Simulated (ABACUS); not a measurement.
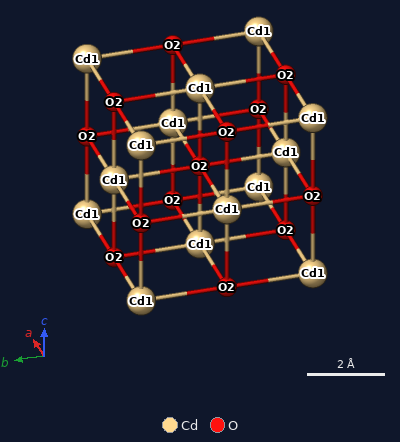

*The structure as given in the input (ball-and-stick view of the cell 4 times as large as that of the calculation, set on its symmetry axes, seen at an oblique angle; atoms are numbered from 1 in the order of the input).*

Near neighbours in the crystal (not all of them lie inside the picture): Cd has 6 O at 2.35 Å; O has 6 Cd at 2.35 Å.

# Run report: CdO, band-structure run (part 1 of 2)

The run: band-structure run of CdO (Fm-3m, 2 atoms in the cell). Method and program: Kohn-Sham DFT of a periodic cell, r2SCAN, SG15 ONCV 1.2 PBE, no spin polarisation (ABACUS 3.10.1).

The structure derives from an entry of the Crystallography Open Database. It belongs to a series of runs on one base structure; here: bands on the converged density.

### Input file
```
INPUT_PARAMETERS
suffix              CdO
calculation         nscf
basis_type          lcao
pseudo_dir          ./
orbital_dir         ./
symmetry            -1
dft_functional      MGGA_X_R2SCAN+MGGA_C_R2SCAN
ecutwfc             103.0
pseudo_rcut         10
nspin               1
nbands              23
ks_solver           genelpa
smearing_method     fd
smearing_sigma      0.00367493
scf_thr             1e-07
scf_nmax            100
mixing_type         broyden
mixing_beta         0.7
mixing_tau          1
init_chg            file
out_band            1
```

### File STRU
```
ATOMIC_SPECIES
Cd 112.4140 Cd_ONCV_PBE-1.2.upf
O 15.9990 O_ONCV_PBE-1.2.upf

NUMERICAL_ORBITAL
Cd_confined-atom_7au_3s2p2d1f.orb
O_confined-atom_6au_2s2p1d.orb

LATTICE_CONSTANT
1.8897261246

LATTICE_VECTORS
0.0000000000 2.3495000000 2.3495000000
2.3495000000 0.0000000000 2.3495000000
2.3495000000 2.3495000000 0.0000000000

ATOMIC_POSITIONS
Direct

Cd
0.0
1
0.0000000000 0.0000000000 0.0000000000 1 1 1

O
0.0
1
0.5000000000 0.5000000000 0.5000000000 1 1 1
```

### File KPT
```
K_POINTS
12
Line
0.00000000 0.00000000 0.00000000 10 // G
0.50000000 0.00000000 0.50000000 10 // X
0.50000000 0.25000000 0.75000000 10 // W
0.37500000 0.37500000 0.75000000 10 // K
0.00000000 0.00000000 0.00000000 10 // G
0.50000000 0.50000000 0.50000000 10 // L
0.62500000 0.25000000 0.62500000 10 // U
0.50000000 0.25000000 0.75000000 10 // W
0.50000000 0.50000000 0.50000000 10 // L
0.37500000 0.37500000 0.75000000 1 // K
0.62500000 0.25000000 0.62500000 10 // U
0.50000000 0.00000000 0.50000000 1 // X
```

Hardware: 4 threads of AMD EPYC (Zen 3), 16 GiB of memory available, shared host.

Launch command:
```bash
OMP_NUM_THREADS=1 mpirun -np 4 abacus > log
```

### The program's output
```
ABACUS v3.10.1

               Atomic-orbital Based Ab-initio Computation at UStc

 ------------------------------------------------------------------------------------

 READING GENERAL INFORMATION
                           global_out_dir = OUT.CdO/
                           global_in_card = INPUT
                               pseudo_dir = ./
                              orbital_dir = ./
                                    DSIZE = 4
                                    GSIZE = 1

 READING UNITCELL INFORMATION
                                    ntype = 2
                  lattice constant (Bohr) = 1.88973
              lattice constant (Angstrom) = 1

 READING ATOM TYPE 1
                               atom label = Cd
                      L=0, number of zeta = 3
                      L=1, number of zeta = 2
                      L=2, number of zeta = 2
                      L=3, number of zeta = 1
             number of atom for this type = 1

 READING ATOM TYPE 2
                               atom label = O
                      L=0, number of zeta = 2
                      L=1, number of zeta = 2
                      L=2, number of zeta = 1
             number of atom for this type = 1

                        TOTAL ATOM NUMBER = 2
DIRECT COORDINATES
    atom                   x                   y                   z     mag                  vx                  vy                  vz
taud_Cd1            0.0000000000        0.0000000000        0.0000000000  0.0000        0.0000000000        0.0000000000        0.0000000000
taud_O1            0.5000000000        0.5000000000        0.5000000000  0.0000        0.0000000000        0.0000000000        0.0000000000

                          Volume (Bohr^3) = 175.046
                             Volume (A^3) = 25.9392

 Lattice vectors: (Cartesian coordinate: in unit of a_0)
                   +0             +2.3495             +2.3495
              +2.3495                  +0             +2.3495
              +2.3495             +2.3495                  +0
 Reciprocal vectors: (Cartesian coordinate: in unit of 2 pi/a_0)
            -0.212811           +0.212811           +0.212811
            +0.212811           -0.212811           +0.212811
            +0.212811           +0.212811           -0.212811
 The esolver type has been set to : ksdft_lcao

                PAO radial cut off (Bohr) = 10

 Read in pseudopotential file is Cd_ONCV_PBE-1.2.upf
                     pseudopotential type = NC
          exchange-correlation functional = PBE
                 nonlocal core correction = 0
                        valence electrons = 20
                                     lmax = 2
                           number of zeta = 0
                     number of projectors = 6
                           L of projector = 0
                           L of projector = 0
                           L of projector = 1
                           L of projector = 1
                           L of projector = 2
                           L of projector = 2
 XC functional updated to : MGGA_X_R2SCAN+MGGA_C_R2SCAN
          exchange-correlation functional = MGGA_X_R2SCAN+MGGA_C_R2SCAN
                PAO radial cut off (Bohr) = 10

 Read in pseudopotential file is O_ONCV_PBE-1.2.upf
                     pseudopotential type = NC
          exchange-correlation functional = PBE
                 nonlocal core correction = 0
                        valence electrons = 6
                                     lmax = 1
                           number of zeta = 0
                     number of projectors = 4
                           L of projector = 0
                           L of projector = 0
                           L of projector = 1
                           L of projector = 1
 XC functional updated to : MGGA_X_R2SCAN+MGGA_C_R2SCAN
          exchange-correlation functional = MGGA_X_R2SCAN+MGGA_C_R2SCAN
     initial pseudo atomic orbital number = 0

 SETUP THE ELECTRONS NUMBER
            electron number of element Cd = 20
      total electron number of element Cd = 20
             electron number of element O = 6
       total electron number of element O = 6
            AUTOSET number of electrons:  = 26
                           occupied bands = 13
                                   NLOCAL = 39
                                   NBANDS = 23
                                   NBANDS = 23
                                   NLOCAL = 39

%%%%%%%%%%%%%%%%%%%%%%%%%%%%%%%%%%%%%%%%%%%%%%%%%%%%%%%%%%%%%%%%%%%%%%%%%%%%%%%%%%%%%%%%%%%%%%%%%%%%%%%%%%
 Warning: the number of valence electrons in pseudopotential > 12 for Cd: [Kr] 4d10 5s2
 Pseudopotentials with additional electrons can yield (more) accurate outcomes, but may be less efficient.
 If you're confident that your chosen pseudopotential is appropriate, you can safely ignore this warning.
%%%%%%%%%%%%%%%%%%%%%%%%%%%%%%%%%%%%%%%%%%%%%%%%%%%%%%%%%%%%%%%%%%%%%%%%%%%%%%%%%%%%%%%%%%%%%%%%%%%%%%%%%%

 SETUP THE PLANE WAVE BASIS
 energy cutoff for charge/potential (unit:Ry) = 412
            fft grid for charge/potential = [ 45, 45, 45 ]
                        fft grid division = [ 3, 3, 3 ]
        big fft grid for charge/potential = [ 15, 15, 15 ]
                                     nbxx = 900
                                     nrxx = 24300

 SETUP PLANE WAVES FOR CHARGE/POTENTIAL
                    number of plane waves = 24693
                         number of sticks = 1123

 PARALLEL PW FOR CHARGE/POTENTIAL
     PROC   COLUMNS(POT)             PW
        1            281           6174
        2            281           6174
        3            280           6172
        4            281           6173
 --------------- sum -------------------
        4           1123          24693
                            number of |g| = 276
                                  max |g| = 37.1367
                                  min |g| = 0

----------- Double Check Mixing Parameters Begin ------------
mixing_type: broyden
mixing_beta: 0.7
mixing_gg0: 1
mixing_gg0_min: 0.1
mixing_ndim: 8
----------- Double Check Mixing Parameters End ------------

 SETUP K-POINTS
                                    nspin = 1
                                   nkstot = 102
K-POINTS DIRECT COORDINATES
 KPOINTS    DIRECT_X    DIRECT_Y    DIRECT_Z  WEIGHT
       1  0.00000000  0.00000000  0.00000000  1.0000
       2  0.05000000  0.00000000  0.05000000  1.0000
       3  0.10000000  0.00000000  0.10000000  1.0000
       4  0.15000000  0.00000000  0.15000000  1.0000
       5  0.20000000  0.00000000  0.20000000  1.0000
       6  0.25000000  0.00000000  0.25000000  1.0000
       7  0.30000000  0.00000000  0.30000000  1.0000
       8  0.35000000  0.00000000  0.35000000  1.0000
       9  0.40000000  0.00000000  0.40000000  1.0000
      10  0.45000000  0.00000000  0.45000000  1.0000
      11  0.50000000  0.00000000  0.50000000  1.0000
      12  0.50000000  0.02500000  0.52500000  1.0000
      13  0.50000000  0.05000000  0.55000000  1.0000
      14  0.50000000  0.07500000  0.57500000  1.0000
      15  0.50000000  0.10000000  0.60000000  1.0000
      16  0.50000000  0.12500000  0.62500000  1.0000
      17  0.50000000  0.15000000  0.65000000  1.0000
      18  0.50000000  0.17500000  0.67500000  1.0000
      19  0.50000000  0.20000000  0.70000000  1.0000
      20  0.50000000  0.22500000  0.72500000  1.0000
      21  0.50000000  0.25000000  0.75000000  1.0000
      22  0.48750000  0.26250000  0.75000000  1.0000
      23  0.47500000  0.27500000  0.75000000  1.0000
      24  0.46250000  0.28750000  0.75000000  1.0000
      25  0.45000000  0.30000000  0.75000000  1.0000
      26  0.43750000  0.31250000  0.75000000  1.0000
      27  0.42500000  0.32500000  0.75000000  1.0000
      28  0.41250000  0.33750000  0.75000000  1.0000
      29  0.40000000  0.35000000  0.75000000  1.0000
      30  0.38750000  0.36250000  0.75000000  1.0000
[... 72 further k points ...]

           k-point number in this process = 102
       minimum distributed K point number = 102

[... K-POINTS CARTESIAN COORDINATES: 102 rows ...]

[... K-POINTS DIRECT COORDINATES: 102 rows ...]

 SETUP PLANE WAVES FOR WAVE FUNCTIONS
     energy cutoff for wavefunc (unit:Ry) = 103
              fft grid for wave functions = [ 45, 45, 45 ]
                    number of plane waves = 3839
                         number of sticks = 313

 PARALLEL PW FOR WAVE FUNCTIONS
     PROC   COLUMNS(POT)             PW
        1             78            959
        2             78            959
        3             79            963
        4             78            958
 --------------- sum -------------------
        4            313           3839

 SET NONLOCAL PSEUDOPOTENTIAL PROJECTORS
 SET NONLOCAL PSEUDOPOTENTIAL PROJECTORS
 max number of nonlocal projetors among all species is 6

 -------------------------------------------
 NONSELF-CONSISTENT
 -------------------------------------------

 SETUP SEARCHING RADIUS FOR PROGRAM TO SEARCH ADJACENT ATOMS
                  longest orb rcut (Bohr) = 7
   longest nonlocal projector rcut (Bohr) = 3.1
                     search radius (Bohr) = 20.2
              searching radius is (Bohr)) = 20.2
         searching radius unit is (Bohr)) = 1.89
                         PeriodicBoundary = 1
                        Radius(unit:lat0) = 10.7
                                   glayer = [ 5, 5, 5 ]
                             glayer_minus = [ 4, 4, 4 ]
```
